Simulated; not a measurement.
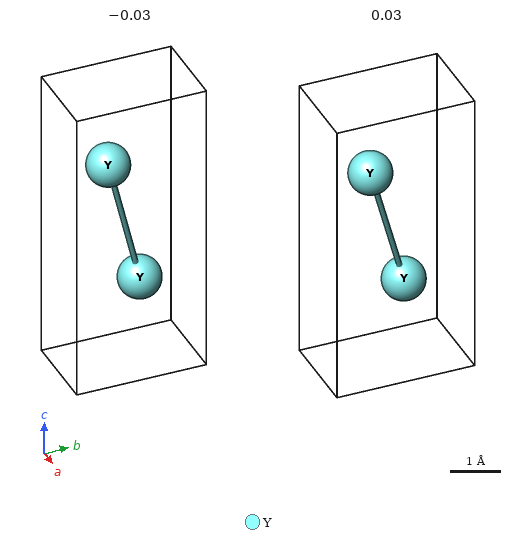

Crystalline Y (set up in P6_3/mmc), under biaxial strain in the a–b plane (c relaxed, atoms fixed by symmetry), with energies (extrapolated to zero smearing) counted from the relaxed crystal, which is the row at zero. The picture shows the first and the last member. A ball-and-stick model of the cell of the calculation, seen slightly off an axis.

Computed with an electronic-structure code: DFT PBEsol, scalar-relativistic, plane waves, PAW. (plane-wave cutoff 420 eV; k-point mesh 18 × 18 × 10; occupations gaussian; smearing width 0.1 eV; no spin polarisation; force threshold 0.008 eV/Å)

```tsv
strain	energy (meV/atom)	a (Å)	c (Å)
−0.03	15.73	3.490	5.691
−0.02	?	?	?
−0.01	1.90	3.562	5.619
0.0	0.00	3.598	5.586
0.01	1.59	3.633	5.557
0.02	6.68	3.669	5.528
0.03	15.19	3.705	5.501
```

### Estimate the missing row from the others, and compare with the calculation.

A parabola through three neighbouring rows (−0.03, −0.01, 0.0) gives, with Lagrange weights, (0.3333)(15.73) + (1.0000)(1.90) + (−0.3333)(0.00) = 7.14 meV/atom. The calculation gives 7.16 meV/atom (a = 3.526 Å, c = 5.654 Å). The estimate is 0.02 meV/atom too low. From the first member to the last: Y–Y 3.490 → 3.705 Å.

The whole series:

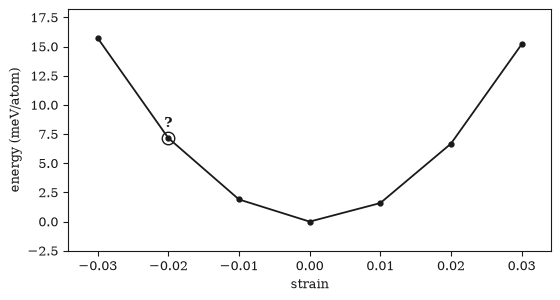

Whether another phase lies lower wasn't checked.

Wall time of the runs with 2 atoms in the input, where recorded: PBEsol single point, 6.9 s; PBEsol cell relaxation (6 runs), 17 to 32 s each. They ran on one thread of Arm Neoverse V2. Launch command: `dft run input.yaml --threads 1 --pin off --max-ram 2560MiB --backend cpu --events-out ev --progress --plain --runs-dir out`. This isn't a like-for-like benchmark. The hosts were shared, and the program was a development build.
